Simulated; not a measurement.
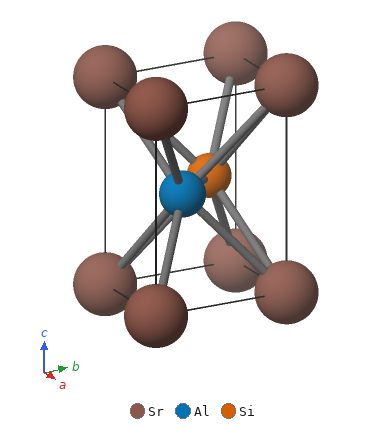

The structure above is drawn in ball-and-stick style and viewed slightly off an axis. One conventional unit cell is framed, with atoms on its boundary repeated.

**What composition does the cell have?**

SrAlSi. The cell holds 1 Sr, 1 Al, 1 Si, counting shared atoms by their share.

**Which Bravais lattice does it have?**

Primitive hexagonal.

**Which space group does it belong to?**

P-6m2 (No. 187), with Sr on 1a, Al on 1f and Si on 1d.

**Is the bonded network molecular, chain-like, layered or three-dimensional?**

With all bonds counted the structure is a three-dimensional framework. Leaving out the bonds to Sr, what remains is AlSi layers parallel to (001).

The initial geometry was a structure listed in the Materials Project. Earlier steps of the study may have refined or changed the cell and positions. It was run through an electronic-structure code as a DFT input.

Cost: the PBE single point behind this (3 atoms in its input) took 8 s (wall time) on one thread (processor not recorded). Launch command: `dft run input.yaml --threads 1 --pin off --max-ram 1331MiB --backend cpu --events-out ev --progress --plain --runs-dir out`. The program was a development build.
